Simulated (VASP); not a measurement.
GeSe, space group Pnma (No. 62), a = 11.237 Å, b = 3.896 Å, c = 4.495 Å, α = 90.00°, β = 90.00°, γ = 90.00°

```csv
site,Wyckoff,x,y,z
Se,4c,0.6469,0.2500,0.4997
Ge,4c,0.3726,0.2500,0.1156
```

Origin: the geometry relaxed with VASP 6.6.1, VASP Kohn-Sham DFT of a periodic cell, PBE, VASP PAW PBE potentials, minimal, release 54.

Describe the coordination of Ge.

GeSe3: a slightly distorted trigonal pyramid (coordination number 3, S = 0.16; next best trigonal plane, S = 9.2). Bonds: 1 × Ge–Se 2.59 Å and 2 × Ge–Se 2.61 Å. The next neighbour, not counted, lies at 3.39 Å.

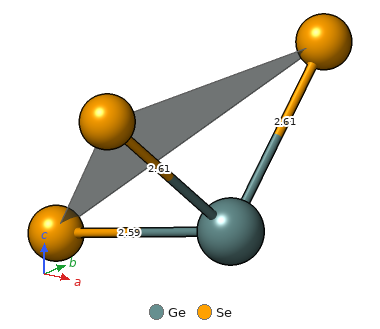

The polyhedron about Ge. The shape measure S (0 to 100) is the computed least-squares distance from an ideal polyhedron; S = 0 means ideal.

The PBE cell relaxation behind this (8 atoms in its input) took 22 min of wall time on one MPI rank of Intel Xeon Platinum 8488C (Sapphire Rapids). The command was `mpirun -np 1 vasp_std > vasp.out`. The host was shared, so the time is rough.
